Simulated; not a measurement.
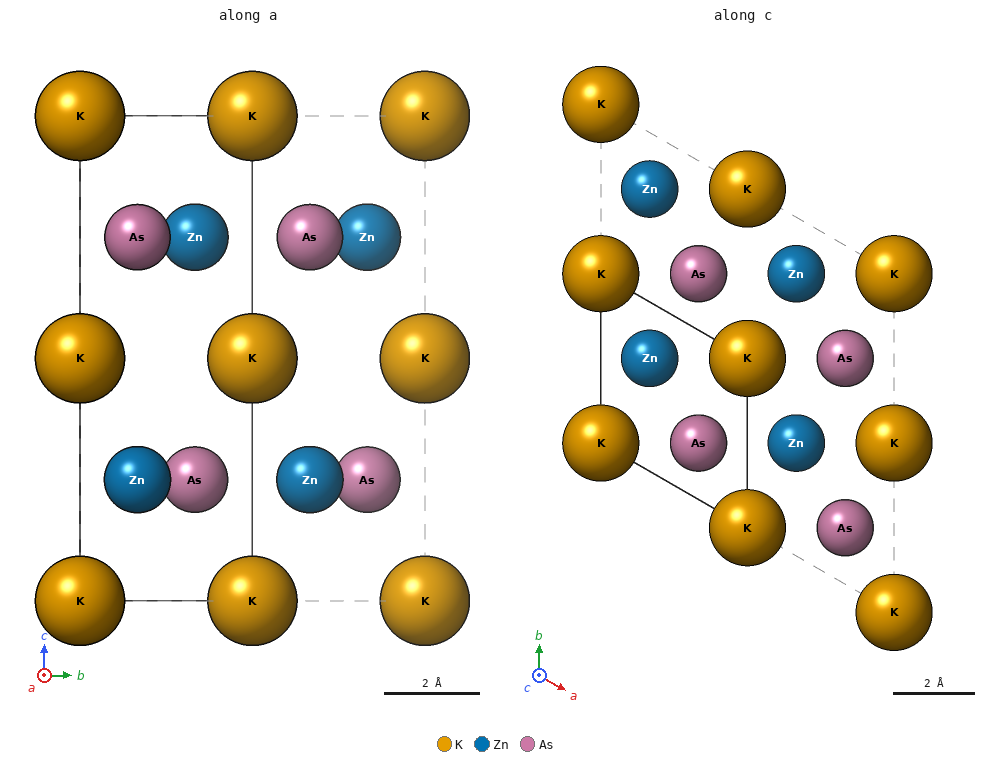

Crystal structure, spheres-only style, seen along the a axis and along the c axis. A 2×2×1 array of cells is drawn; the conventional unit cell has the solid edges.

KZnAs, space group P6_3/mmc (No. 194), a = 4.21 Å, b = 4.21 Å, c = 10.25 Å, α = 90.00°, β = 90.00°, γ = 120.00°.

Setup: DFT r2SCAN, scalar-relativistic, plane waves, PAW; E_cut = 500 eV, k-point mesh 9×9×4, Gaussian smearing of 0.02 eV, no spin polarisation.

Question: What is the electronic character?

Answer: A semiconductor at this level, with a gap of 0.84 eV on the k-mesh (the true edges may lie between mesh points, so the gap can be somewhat smaller).

The model was built from a structure as deposited in the Crystallography Open Database. It is drawn as it came out of a relaxation with the program, DFT r2SCAN, scalar-relativistic, plane waves, PAW.

The r2SCAN cell relaxation behind this (6 atoms in its input) took 2.1 min of wall time on one thread (processor not recorded). The program was a development build.
